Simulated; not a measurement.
Structure data:

```
Pt
1.0
     2.80729    0.00000    0.00000
     0.00000   23.82066    0.00000
     0.00000    0.00000    2.80729
Pt
12
Direct
  0.50000 0.95833 0.75000
  0.00000 0.54167 0.25000
  0.50000 0.62500 0.75000
  0.00000 0.70833 0.25000
  0.50000 0.79167 0.75000
  0.00000 0.87500 0.25000
  0.00000 0.45833 0.75000
  0.50000 0.04167 0.25000
  0.00000 0.12500 0.75000
  0.50000 0.20833 0.25000
  0.00000 0.29167 0.75000
  0.50000 0.37500 0.25000
```

Summarise the structure in words.

The element is platinum. Its lattice is base-centred orthorhombic, its space group Cmcm (No. 63). The cell holds twelve atoms. Pt takes three kinds of site: 4c with ten Pt at 2.43 to 2.81 Å; 4c with twelve Pt in a cuboctahedral arrangement at 2.81 Å; 4c with twelve Pt in a cuboctahedral arrangement at 2.81 Å. The bonds build a three-dimensional framework.

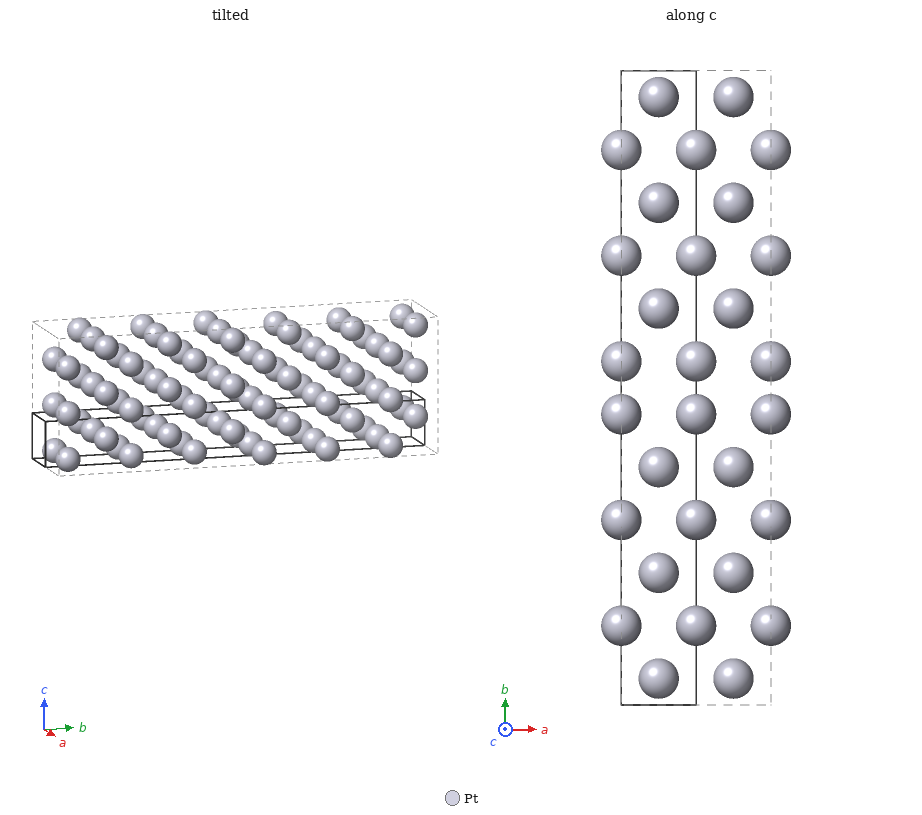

Shown here is a spheres-only view of the crystal, taken slightly off an axis and along the c axis. The structure is repeated 2×1×3 times; solid lines mark one conventional unit cell.

Provenance: a measured structure from the Crystallography Open Database. The cell was then strained or its atoms displaced on purpose. The program was used for an electronic-structure calculation on it.

At this level of theory the run's own cell isn't at rest (compressed, at 7 GPa and force components up to 3.7 eV/Å), so its distances can differ from those at equilibrium, the more so the softer the solid.

Time and hardware: the PBE single point behind this (6 atoms in its input) took 69 s of wall time on 2 threads of Arm Neoverse V2, with a peak memory of 2.1 GiB. Launch command: `dft run input.yaml --threads 2 --pin off --max-ram 5120MiB --backend cpu --events-out ev --progress --plain --runs-dir out`. The host was shared, so the time is rough. The program was a development build.
